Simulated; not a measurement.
## Run report: Ta₂N, single-point calculation (part 2 of 2)

Continued. System: Ta₂N (54 atoms in the cell). Method: DFT PBE, scalar-relativistic, plane waves, PAW, no spin polarisation; cutoff 420 eV, 3×3×1 k-mesh, Gaussian smearing of 0.05 eV. The structure derives from a Materials Project entry.

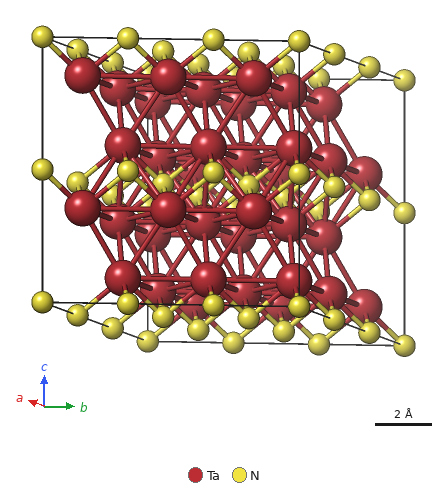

The structure as given in the input (ball-and-stick view of the cell of the calculation, seen at an oblique angle). An atom can appear more than once, as a periodic image.

Output, continued
```
--- Forces (eV/Å), atoms counted from 1 ---
  atom   1  Ta     0.00000000     0.00000000    -0.10184042
  atom   2  Ta     0.00000000     0.00000000    -0.10184042
  atom   3  Ta     0.00000000     0.00000000    -0.10184042
  atom   4  Ta     0.00000000     0.00000000    -0.10184042
  atom   5  Ta     0.00000000     0.00000000    -0.10184042
  atom   6  Ta     0.00000000     0.00000000    -0.10184042
  atom   7  Ta     0.00000000     0.00000000    -0.10184042
  atom   8  Ta     0.00000000     0.00000000    -0.10184042
  atom   9  Ta     0.00000000     0.00000000    -0.10184042
  atom  10  Ta     0.00000000     0.00000000    -0.10184042
  atom  11  Ta     0.00000000     0.00000000    -0.10184042
  atom  12  Ta     0.00000000     0.00000000    -0.10184042
  atom  13  Ta     0.00000000     0.00000000    -0.10184042
  atom  14  Ta     0.00000000     0.00000000    -0.10184042
  atom  15  Ta     0.00000000     0.00000000    -0.10184042
  atom  16  Ta     0.00000000     0.00000000    -0.10184042
  atom  17  Ta     0.00000000     0.00000000    -0.10184042
  atom  18  Ta     0.00000000     0.00000000    -0.10184042
  atom  19  Ta    -0.00000000    -0.00000000     0.10184042
  atom  20  Ta    -0.00000000    -0.00000000     0.10184042
  atom  21  Ta    -0.00000000    -0.00000000     0.10184042
  atom  22  Ta    -0.00000000    -0.00000000     0.10184042
  atom  23  Ta    -0.00000000    -0.00000000     0.10184042
  atom  24  Ta    -0.00000000    -0.00000000     0.10184042
  atom  25  Ta    -0.00000000    -0.00000000     0.10184042
  atom  26  Ta    -0.00000000    -0.00000000     0.10184042
  atom  27  Ta    -0.00000000    -0.00000000     0.10184042
  atom  28  Ta    -0.00000000    -0.00000000     0.10184042
  atom  29  Ta    -0.00000000    -0.00000000     0.10184042
  atom  30  Ta    -0.00000000    -0.00000000     0.10184042
  atom  31  Ta    -0.00000000    -0.00000000     0.10184042
  atom  32  Ta    -0.00000000    -0.00000000     0.10184042
  atom  33  Ta    -0.00000000    -0.00000000     0.10184042
  atom  34  Ta    -0.00000000    -0.00000000     0.10184042
  atom  35  Ta    -0.00000000    -0.00000000     0.10184042
  atom  36  Ta    -0.00000000    -0.00000000     0.10184042
  atom  37  N     -0.00000000    -0.00000000     0.00000000
  atom  38  N      0.00000000     0.00000000    -0.00000000
  atom  39  N      0.00000000    -0.00000000     0.00000000
  atom  40  N      0.00000000    -0.00000000     0.00000000
  atom  41  N      0.00000000    -0.00000000     0.00000000
  atom  42  N     -0.00000000     0.00000000     0.00000000
  atom  43  N      0.00000000     0.00000000     0.00000000
  atom  44  N     -0.00000000     0.00000000     0.00000000
  atom  45  N      0.00000000     0.00000000     0.00000000
  atom  46  N      0.00000000    -0.00000000     0.00000000
  atom  47  N     -0.00000000     0.00000000    -0.00000000
  atom  48  N     -0.00000000     0.00000000    -0.00000000
  atom  49  N      0.00000000    -0.00000000    -0.00000000
  atom  50  N      0.00000000     0.00000000     0.00000000
  atom  51  N      0.00000000    -0.00000000    -0.00000000
  atom  52  N      0.00000000    -0.00000000     0.00000000
  atom  53  N      0.00000000    -0.00000000    -0.00000000
  atom  54  N     -0.00000000     0.00000000     0.00000000
  max |Σ_I F_I| component: 2.78e-17 eV/Å
--- Band table (eV) ---
  k-point 0: bands = ["-49.0325", "-48.9971", "-48.9914", "-48.9898", "-48.9898", "-48.9898", "-48.9898", "-48.9898", "-48.9898", "-48.9693", ... 125 levels left out ..., "-15.2528", "-15.2528", "-15.2528", "-15.2528", "-15.2528", "-15.2528", "-15.2188", "-15.2188", "-15.1196", "2.1871", "2.4080", "2.8438", "2.8438", "2.8438", "2.8438", "2.8438", "2.8438", "2.8648", "2.8648", "2.8648", "2.8648", "2.8648", "2.8648", "3.0720", "3.0720", "3.1097", "3.1097", "10.5913", "11.2186",
      "11.3381", "11.3381", "11.3381", "11.3381", "11.3381", "11.3381", "11.5317", "11.5317", "11.5317", "11.5317", "11.5317", "11.5317", "11.9522", "11.9522", "11.9522", "11.9522", "12.2672", "12.2672", "12.2672", "12.2672", "12.7790", "12.7790", "12.7790", "12.7790", "12.7790", "12.7790", "12.8241", "12.8241", "12.8241", "12.8241", "12.8241", "12.8241", "13.2399", "13.2399", "13.3760", "13.3760", "13.3760", "13.3760", "13.3760", "13.3760",
      "13.3852", "13.3852", "13.4035", "13.4035", "13.5183", "13.5183", "13.5183", "13.5183", "13.5183", "13.5183", "13.5614", "13.5614", "14.6240", "15.5130", "15.5130", "15.5130", "15.5130", "15.5130", "15.5130", "16.1752", "16.1752", "16.1752", "16.1752", "16.1752", "16.1752", "16.2443", "16.2443", "16.6040", "16.6040", "16.6040", "16.6040", "16.6040", "16.6040", "16.7353", "16.8298", "16.8298", "16.8298", "16.8298", "16.8298", "16.8298",
      "16.8700", "16.8700", "16.8700", "16.8700", "16.9361", "17.1430", "17.1430", "17.6665", "17.6665", "17.6665", "17.6665", "17.7990", "17.7990", "17.7990", "17.7990", "17.7990", "17.7990", "17.8290", "17.8290", "17.8290", "17.8290", "17.8290", "17.8290", "18.4812", "18.4812", "18.9333", "19.3664", "19.3664", "19.7334", "19.7334", "19.7334", "19.7334", "19.7334", "19.7334", "19.8605", "19.8624", "19.8624", "20.1567", "20.1567", "20.1567",
      "20.1567", "20.1567", "20.1567", "20.2209", "20.2209", "20.3203", "20.3203", "20.3203", "20.3203", "20.3203", "20.3203", "20.3464", "20.3464", "20.3464", "20.3464", "20.7457", "20.7457", "20.8603", "20.8603", "20.8603", "20.8603", "21.2236", "21.2236", "21.2236", "21.2236", "21.2236", "21.2236", "21.3537", "21.4740", "21.6270", "21.6270", "21.6270", "21.6270", "21.6270", "21.6270", "21.8711", "21.8711", "21.9258", "21.9258", "21.9258",
      "21.9258", "21.9258", "21.9258", "21.9349", "21.9349", "21.9349", "21.9349", "21.9349", "21.9349", "22.0516", "22.0516"]
  k-point 1: bands = ["-49.0263", "-49.0101", "-48.9967", "-48.9967", "-48.9928", "-48.9874", "-48.9819", "-48.9781", "-48.9781", "-48.9774", ... 125 levels left out ..., "-15.2880", "-15.2880", "-15.2871", "-15.2438", "-15.2245", "-15.2236", "-15.2236", "-15.1783", "-15.1337", "2.3125", "2.4833", "2.5993", "2.6615", "2.7862", "2.7862", "2.7937", "2.7937", "2.9445", "2.9445", "2.9522", "2.9705", "2.9705", "2.9987", "3.0466", "3.0466", "3.0580", "3.0580", "10.9199", "11.1579",
      "11.1839", "11.3713", "11.3713", "11.4816", "11.4816", "11.5008", "11.5873", "11.5873", "11.6267", "11.6596", "11.6596", "11.7515", "11.7515", "11.8194", "11.9297", "11.9297", "12.2405", "12.4291", "12.4291", "12.5050", "12.5050", "12.5847", "12.6478", "12.6478", "12.7565", "12.7565", "12.7695", "12.9279", "12.9279", "12.9317", "13.0406", "13.0406", "13.0608", "13.0971", "13.1365", "13.1365", "13.1487", "13.1487", "13.1718", "13.1718",
      "13.2454", "13.2454", "13.2590", "13.2782", "13.2782", "13.3368", "13.3368", "13.4249", "13.4932", "13.5083", "13.5119", "13.5641", "15.1204", "15.3305", "15.5217", "15.5217", "15.8691", "15.9376", "15.9376", "15.9925", "15.9925", "16.0758", "16.2633", "16.2633", "16.3370", "16.5800", "16.5800", "16.5861", "16.6013", "16.6013", "16.7104", "16.7104", "16.7765", "16.7765", "16.9278", "16.9435", "16.9435", "16.9481", "16.9563", "16.9563",
      "16.9934", "17.0679", "17.0751", "17.1907", "17.1907", "17.1982", "17.1982", "17.2911", "17.2911", "17.5719", "17.5761", "17.5761", "17.6547", "17.6547", "17.6556", "17.6556", "17.7030", "17.7543", "17.7543", "17.8578", "17.8578", "17.9930", "17.9956", "18.0170", "18.1278", "18.7757", "18.8296", "18.8402", "18.8402", "18.9927", "18.9927", "19.3458", "19.3918", "19.3918", "19.5232", "19.5329", "19.5908", "19.5957", "19.7063", "19.8802",
      "19.8802", "20.2984", "20.3674", "20.3674", "20.3931", "20.4681", "20.5054", "20.5054", "20.6183", "20.6183", "20.6523", "20.6523", "20.6710", "20.7488", "20.7488", "20.8942", "20.9352", "20.9352", "20.9730", "20.9730", "21.0936", "21.2121", "21.2495", "21.2495", "21.2669", "21.2697", "21.3219", "21.3467", "21.4044", "21.4874", "21.4989", "21.4989", "21.5071", "21.6279", "21.6992", "21.6992", "21.7145", "21.7145", "21.8849", "21.8850",
      "21.9492", "21.9492", "21.9868", "22.2167", "22.2167", "22.2622", "22.2622", "22.2670", "22.2670", "22.3057", "22.3112"]
  k-point 2: bands = ["-49.0151", "-49.0151", "-49.0151", "-48.9852", "-48.9852", "-48.9852", "-48.9804", "-48.9804", "-48.9804", "-48.9796", ... 125 levels left out ..., "-15.2987", "-15.2987", "-15.2987", "-15.2540", "-15.2540", "-15.2540", "-15.1631", "-15.1631", "-15.1631", "2.5176", "2.5176", "2.5176", "2.6105", "2.6105", "2.6105", "2.9508", "2.9508", "2.9508", "2.9590", "2.9590", "2.9590", "3.0017", "3.0017", "3.0017", "3.0287", "3.0287", "3.0287", "11.2784", "11.2784",
      "11.2784", "11.3308", "11.3308", "11.3308", "11.4836", "11.4836", "11.4836", "11.5982", "11.5982", "11.5982", "11.9362", "11.9362", "11.9362", "11.9831", "11.9831", "11.9831", "12.1110", "12.1110", "12.1110", "12.4693", "12.4693", "12.4693", "12.7091", "12.7091", "12.7091", "13.0083", "13.0083", "13.0083", "13.0093", "13.0093", "13.0093", "13.0449", "13.0449", "13.0449", "13.0763", "13.0763", "13.0763", "13.0847", "13.0847", "13.0847",
      "13.1092", "13.1092", "13.1092", "13.1466", "13.1466", "13.1466", "13.3865", "13.3865", "13.3865", "13.5014", "13.5014", "13.5014", "15.3437", "15.3437", "15.3437", "15.8451", "15.8451", "15.8451", "16.1419", "16.1419", "16.1419", "16.2963", "16.2963", "16.2963", "16.3635", "16.3635", "16.3635", "16.6496", "16.6496", "16.6496", "16.7835", "16.7835", "16.7835", "16.8931", "16.8931", "16.8931", "17.0845", "17.0845", "17.0845", "17.1737",
      "17.1737", "17.1737", "17.2381", "17.2381", "17.2381", "17.2581", "17.2581", "17.2581", "17.3688", "17.3688", "17.3688", "17.4235", "17.4235", "17.4235", "17.5636", "17.5636", "17.5636", "17.8517", "17.8517", "17.8517", "17.9232", "17.9232", "17.9232", "18.2703", "18.2703", "18.2703", "18.4867", "18.4867", "18.4867", "19.1921", "19.1921", "19.1921", "19.2443", "19.2443", "19.2443", "19.3440", "19.3440", "19.3440", "19.8499", "19.8499",
      "19.8499", "19.9600", "19.9600", "19.9600", "20.3859", "20.3859", "20.3859", "20.5444", "20.5444", "20.5444", "20.6782", "20.6782", "20.6782", "21.0612", "21.0612", "21.0612", "21.1795", "21.1795", "21.1795", "21.2919", "21.2919", "21.2919", "21.3666", "21.3666", "21.3666", "21.3876", "21.3876", "21.3876", "21.4054", "21.4054", "21.4054", "21.5282", "21.5282", "21.5282", "21.6701", "21.6701", "21.6701", "21.8689", "21.8689", "21.8689",
      "22.1365", "22.1365", "22.1365", "22.2118", "22.2118", "22.2118", "22.2985", "22.2985", "22.2985", "22.4981", "22.4981"]
```

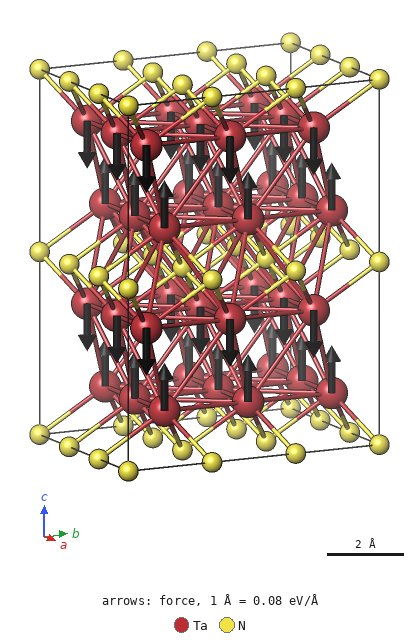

Forces on the atoms as black arrows (ball-and-stick view of the cell of the calculation, seen slightly off an axis). The largest act on all 36 Ta atoms (0.10 eV/Å). Atoms are counted from 1 in the order of the input and aren't labelled in the picture. 

Key numbers

```tsv
quantity	value
outcome	converged
space group (tolerance 0.01 Å)	P-3m1 (164)
electrons treated	558
free energy	−364517.0220 eV
Fermi energy	19.532 eV
gap on the k-point mesh	none (metallic)
largest force (length of the vector)	0.102 eV/Å
hardware	8 threads of Arm Neoverse N1, 98 GiB of memory available, shared host
wall time	13 s (CPU time 90 s)
peak memory	3.4 GiB
```

Remarks

The program warns: the structure was made exactly symmetric. Spin–orbit coupling is left out, which matters for Ta. The k-point mesh may be coarse for a cell of this size, so the results may not be converged.
